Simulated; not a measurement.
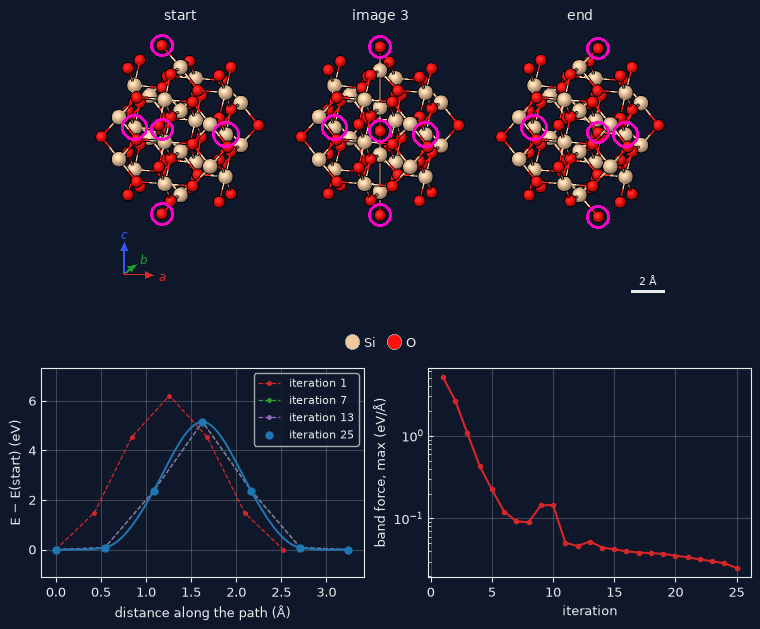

NEB run on SiO2 with an O vacancy (23 atoms in the cell). Images are numbered from 0 (start) to 6 (end). The plot follows the band through its iterations. A ball-and-stick model of the atoms within 5.4 Å of the middle of the path, seen slightly off an axis. The atoms that move most are ringed. Bonds to atoms that aren't drawn are left out.

Level of theory: DFT PBE-D3(BJ), scalar-relativistic, plane waves, PAW. Settings: plane-wave cutoff 420 eV; k-point mesh 2 × 2 × 2; Fermi-Dirac smearing 0.05 eV; 5 movable images; climbing image; force threshold 0.03 eV/Å; iteration limit 52; spring constant 1.0 eV/Å²; starting path by image-dependent pair potential.

> Judge this run.

The result is final at these settings. The band converged in 25 iterations. The largest component of the band force went from 5.1 to 0.025 eV/Å. The climbing image converged on the top of the path. A check of its curvatures found one unstable direction (−19 eV/Å²), as a transition state must have. The first iteration put the highest image at 6.21 eV. The barrier is about 5.15 eV in both directions, with image 3 at the top; the ends have the same energy.

Limits of the set-up: the k-point mesh may be coarse for a cell with partly filled bands; the periodic images lie only 5.4 Å apart, so the values are limited by the cell's size.

The run took 14 min on 1 thread of Arm Neoverse V2, with other jobs on the host, peak memory 0.74 GiB.

PAW datasets: the set soft_1.
